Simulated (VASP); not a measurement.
## Electronic-structure run, with input and output: ZrS$_{2}$ (part 2 of 2)

The same run, continued: ZrS$_{2}$ (3 atoms in the cell); Kohn-Sham DFT of a periodic cell, PBE with D3(BJ), VASP PAW PBE potentials, recommended, no spin polarisation (VASP 6.6.1); cutoff 520 eV, 9×9×5 k-mesh, Gaussian smearing of 0.03 eV. The structure derives from a Materials Project entry.

Geometry of the input (Å; fractional positions):
```
3.6341  -0.0000  -0.0000
-1.8171  3.1473  -0.0000
-0.0000  0.0000  5.7240
Zr 0.0000  1.0000  1.0000
S  0.6667  0.3333  0.7448
S  0.3333  0.6667  0.2552
```

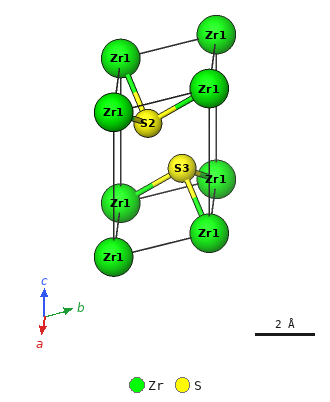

**Figure 1.** The structure as given in the input (ball-and-stick view of the cell of the calculation, seen at an oblique angle; atoms are numbered from 1 in the order of the input).

## Parts of OUTCAR, continued
```
 Generating k-lattice:

  Cartesian coordinates                     Fractional coordinates (reciprocal lattice)
     0.030574265  0.017652060  0.000000000     0.111111111 -0.000000000  0.000000000
     0.000000000  0.035304120  0.000000000     0.000000000  0.111111111  0.000000000
     0.000000000  0.000000000  0.034940818     0.000000000  0.000000000  0.200000000

  Length of vectors
     0.035304120  0.035304120  0.034940818

  Shift w.r.t. Gamma in fractional coordinates (k-lattice)
     0.000000000  0.000000000  0.000000000

 Subroutine IBZKPT returns following result:
 ===========================================

 Found     50 irreducible k-points:

 Following reciprocal coordinates:
            Coordinates               Weight
  0.000000  0.000000  0.000000      1.000000
  0.111111  0.000000  0.000000      6.000000
  0.222222  0.000000  0.000000      6.000000
  0.333333  0.000000  0.000000      6.000000
  0.444444  0.000000  0.000000      6.000000
  0.111111  0.111111  0.000000      6.000000
  0.222222  0.111111  0.000000     12.000000
  0.333333  0.111111  0.000000     12.000000
  0.444444  0.111111  0.000000      6.000000
  0.222222  0.222222  0.000000      6.000000
  0.333333  0.222222  0.000000     12.000000
  0.333333  0.333333  0.000000      2.000000
  0.000000  0.000000  0.200000      2.000000
  0.111111  0.000000  0.200000      6.000000
  0.000000  0.111111  0.200000      6.000000
  0.222222  0.000000  0.200000      6.000000
  0.000000  0.222222  0.200000      6.000000
  0.333333  0.000000  0.200000      6.000000
 -0.000000  0.333333  0.200000      6.000000
  0.444444  0.000000  0.200000      6.000000
  0.000000  0.444444  0.200000      6.000000
  0.111111  0.111111  0.200000     12.000000
  0.222222  0.111111  0.200000     12.000000
 -0.111111  0.333333  0.200000     12.000000
 [... further k-points ...]
   k-points           NKPTS =     50   k-points in BZ     NKDIM =     50   number of bands    NBANDS=     19
   number of dos      NEDOS =    301   number of ions     NIONS =      3
   total plane-waves  NPLWV =  37632
   dimension x,y,z NGX =    28 NGY =   28 NGZ =   48
   dimension x,y,z NGXF=    56 NGYF=   56 NGZF=   96
   ions per type =               1   2
   NGX,Y,Z   is equivalent  to a cutoff of  12.81, 12.81, 13.94 a.u.
   NGXF,Y,Z  is equivalent  to a cutoff of  25.62, 25.62, 27.88 a.u.
 SYSTEM =  ZrS2
   PREC   = accura    normal or accurate (medium, high low for compatibility)
   ISTART =      0    job   : 0-new  1-cont  2-samecut
   ICHARG =      2    charge: 1-file 2-atom 10-const
   ISPIN  =      1    spin polarized calculation?
   LNONCOLLINEAR =      F non collinear calculations
   LSORBIT =      F    spin-orbit coupling
   LASPH  =      T    aspherical Exc in radial PAW
   ENCUT  =  520.0 eV  38.22 Ry    6.18 a.u.   6.76  6.76 10.64*2*pi/ulx,y,z
   NELM   =     80;   NELMIN=  2; NELMDL= -5     # of ELM steps
   EDIFF  = 0.1E-05   stopping-criterion for ELM
   LREAL  =      F    real-space projection
   EDIFFG = 0.1E-04   stopping-criterion for IOM
   NSW    =      0    number of steps for IOM
   IBRION =     -1    ionic relax: 0-MD 1-quasi-New 2-CG
   NFREE  =      0    steps in history (QN), initial steepest desc. (CG)
   ISIF   =      2    stress and relaxation
   ISYM   =      2    0-nonsym 1-usesym 2-fastsym
   POTIM  = 0.5000    time-step for ionic-motion
   TEBEG  =    0.0;   TEEND  =   0.0 temperature during run
   PSTRESS=    0.0 pullay stress
   NELECT =      24.0000    total number of electrons
   NUPDOWN=      -1.0000    fix difference up-down
   EMIN   =  10.00;   EMAX   =-10.00  energy-range for DOS
   EFERMI =   0.00;   METHOD = LEGACY
   ISMEAR =     0;   SIGMA  =   0.03  broadening in eV -4-tet -1-fermi 0-gaus
   EFERMI_NEDOS =   21; number of points for ismear=-14 and -15
   IALGO  =     38    algorithm
   IMIX   =      4    mixing-type and parameters
     AMIX     =   0.40;   BMIX     =  1.00
     AMIX_MAG =   1.60;   BMIX_MAG =  1.00
  volume/ion in A,a.u.               =      21.82       147.27
  Fermi-wavevector in a.u.,A,eV,Ry     =   1.171660  2.214117 18.677915  1.372788
  Thomas-Fermi vector in A             =   2.308101
   LORBIT       =      0    0 simple, 1 ext, 2 COOP (PROOUT), +10 PAW based schemes
   GGA     = PE    functional components
   LHFCALC =     F    Hartree Fock is set to
   AEXX    =    0.0000 exact exchange contribution
   IVDW    =    12    specifies the selected vdW correction
   LEPSILON=     F    determine dielectric tensor
   LRPA    =     F    only Hartree local field effects (RPA)
 non-spin polarized calculation
 Gauss-broadening in eV      SIGMA  =   0.03
  energy-cutoff  :      520.00
  volume of cell :       65.47
 maximum number of plane-waves:      1785
 NGX is ok and might be reduce to    28
   NGX = 13   NGY = 13   NGZ = 21

 number of electron      24.0000003 magnetization

 Free energy of the ion-electron system (eV)
  ---------------------------------------------------
  ext. energy  EPLUGINS =         0.00000000
  ---------------------------------------------------
  free energy    TOTEN  =       -21.36698217 eV

  energy without entropy =      -21.36698217  energy(sigma->0) =      -21.36698217

 the core state eigenenergies are
   1-  1s -17811.4447  2s  -2458.7713  2p  -2191.2702  3s   -394.0440  3p   -306.9278
       3d   -164.0372
   2-  1s  -2393.1812  2s   -199.3508  2p   -144.1145
   3-  1s  -2393.1812  2s   -199.3508  2p   -144.1145

 E-fermi :   5.3893     XC(G=0):  -9.8198     alpha+bet :-11.9205

 val. band max:        5.2622558132   @ k =   0.0000   0.0000   0.0000
 cond. band min:       5.9629668753   @ k =   0.0000   0.4444   0.4000
 fundamental gap:      0.7007110622
 Fermi energy:         5.3892879509

 k-point     1 :       0.0000    0.0000    0.0000
  band No.  band energies     occupation
      1     -43.8413      2.00000
      2     -21.9185      2.00000
      3     -21.7525      2.00000
      4     -21.7525      2.00000
      5      -7.7453      2.00000
      6      -6.1214      2.00000
      7       0.4593      2.00000
      8       2.3003      2.00000
      9       2.3003      2.00000
     10       5.0297      2.00000
     11       5.0297      2.00000
     12       5.2623      2.00000
     13       6.6863      0.00000
     14       6.6863      0.00000
     15       7.3821      0.00000
     16       9.9086      0.00000
     17       9.9086      0.00000
     18      10.8321      0.00000
     19      11.1310      0.00000

 k-point     2 :       0.1111    0.0000    0.0000
  band No.  band energies     occupation
      1     -43.8387      2.00000
      2     -21.9110      2.00000
      3     -21.7871      2.00000
      4     -21.7599      2.00000
      5      -7.6136      2.00000
      6      -6.1578      2.00000
      7       0.6400      2.00000
      8       2.1869      2.00000
      9       2.3775      2.00000
     10       4.2205      2.00000
     11       4.6786      2.00000
     12       5.2080      2.00000
     13       6.7544      0.00000
     14       7.0822      0.00000
     15       7.5258      0.00000
     16       9.6735      0.00000
     17       9.9054      0.00000
     18      11.6180      0.00000
     19      11.8366      0.00000

 k-point     3 :       0.2222    0.0000    0.0000
  band No.  band energies     occupation
      1     -43.8323      2.00000
      2     -21.8933      2.00000
      3     -21.8721      2.00000
      4     -21.7785      2.00000
      5      -7.2650      2.00000
      6      -6.2460      2.00000
      7       1.1228      2.00000
      8       2.0307      2.00000
      9       2.5439      2.00000
     10       2.8478      2.00000
     11       4.1626      2.00000
     12       4.7721      2.00000
     13       6.5534      0.00000
     14       7.6814      0.00000
     15       7.9445      0.00000
     16       9.9802      0.00000
     17      10.0838      0.00000
     18      12.6362      0.00000
     19      13.2732      0.00000

 k-point     4 :       0.3333    0.0000    0.0000
  band No.  band energies     occupation
      1     -43.8251      2.00000
      2     -21.9701      2.00000
      3     -21.8694      2.00000
      4     -21.7996      2.00000
      5      -6.8523      2.00000
      6      -6.3169      2.00000
      7       1.3622      2.00000
      8       1.8364      2.00000
      9       2.3127      2.00000
     10       2.6422      2.00000
     11       3.8727      2.00000
     12       3.9581      2.00000
     13       6.2974      0.00000
     14       8.1245      0.00000
     15       8.4608      0.00000
     16      10.5193      0.00000
     17      10.6355      0.00000
     18      12.7860      0.00000
     19      13.3603      0.00000

 k-point     5 :       0.4444    0.0000    0.0000
  band No.  band energies     occupation
      1     -43.8203      2.00000
      2     -22.0314      2.00000
      3     -21.8552      2.00000
      4     -21.8133      2.00000
      5      -6.6479      2.00000
      6      -6.2594      2.00000
      7       0.7167      2.00000
      8       2.2611      2.00000
      9       2.6295      2.00000
     10       2.6309      2.00000
     11       3.2045      2.00000
     12       3.8098      2.00000
     13       6.1452      0.00000
     14       8.4233      0.00000
     15       8.7793      0.00000
     16      10.8758      0.00000
     17      10.9601      0.00000
     18      12.0823      0.00000
     19      13.2660      0.00000

 [... the levels of 8 k-points are left out ...]

 k-point    14 :       0.1111    0.0000    0.2000

------------------------ aborting loop because EDIFF is reached ----------------------------------------

 Edisp (eV)   -1.08967

 E8    (eV) :    -0.4628

  FORCE on cell =-STRESS in cart. coord.  units (eV):
  Direction    XX          YY          ZZ          XY          YZ          ZX
  --------------------------------------------------------------------------------------
  -------------------------------------------------------------------------------------
  Total      -0.00490    -0.00490    -0.01374    -0.00000     0.00000     0.00000
  in kB      -0.11989    -0.11989    -0.33634    -0.00000     0.00000     0.00000
  external pressure =       -0.19 kB  Pullay stress =        0.00 kB

 VOLUME and BASIS-vectors are now :
 -----------------------------------------------------------------------------
  energy-cutoff  :      520.00
  volume of cell :       65.47
      direct lattice vectors                 reciprocal lattice vectors
     3.634138450 -0.000000000  0.000000000     0.275168383  0.158868540  0.000000000
    -1.817069220  3.147256216  0.000000000     0.000000000  0.317737080  0.000000000
     0.000000000  0.000000000  5.723964435     0.000000000  0.000000000  0.174704090

 POSITION                                       TOTAL-FORCE (eV/Angst)
 -----------------------------------------------------------------------------------
      0.00000      0.00000      0.00000        -0.000000      0.000000      0.000000
      1.81707      1.04909      4.26311         0.000000      0.000000     -0.006408
     -0.00000      2.09817      1.46085         0.000000     -0.000000      0.006408
 -----------------------------------------------------------------------------------
    total drift:                                0.000000      0.000000     -0.000000

  FREE ENERGIE OF THE ION-ELECTRON SYSTEM (eV)
  ---------------------------------------------------
  free  energy   TOTEN  =       -22.4566542168 eV

  energy  without entropy=      -22.4566542168  energy(sigma->0) =      -22.45665422
```

## CONTCAR
```
ZrS2
   1.00000000000000
     3.6341384500000000   -0.0000000001000000    0.0000000000000000
    -1.8170692202000001    3.1472562155000001    0.0000000000000000
     0.0000000000000000    0.0000000000000000    5.7239644351000001
  Zr              S
     1     2
Direct
     0.0000000000000000    0.0000000000000000    0.0000000000000000
     0.6666666699999979    0.3333333300000021    0.7447833640796304
     0.3333333300000021    0.6666666699999979    0.2552166359203696

  0.00000000E+00  0.00000000E+00  0.00000000E+00
  0.00000000E+00  0.00000000E+00  0.00000000E+00
  0.00000000E+00  0.00000000E+00  0.00000000E+00
```

## Summary

```json
{"quantity": "outcome", "value": "converged"}
{"quantity": "space group (tolerance 0.01 Å)", "value": "P-3m1 (164)"}
{"quantity": "electrons treated", "value": "24"}
{"quantity": "free energy", "value": "−22.4567 eV"}
{"quantity": "dispersion energy", "value": "−1.0897 eV"}
{"quantity": "Fermi energy of the self-consistent step", "value": "5.389 eV"}
{"quantity": "gap on the k-point mesh", "value": "0.70 eV"}
{"quantity": "gap on the band path", "value": "0.66 eV"}
{"quantity": "pressure", "value": "−0.02 GPa"}
{"quantity": "largest force (length of the vector)", "value": "0.006 eV/Å"}
{"quantity": "hardware", "value": "1 thread of Intel Xeon (Granite Rapids), 64 GiB of memory available, shared host"}
{"quantity": "wall time", "value": "56 s"}
{"quantity": "peak memory", "value": "0.24 GiB"}
```
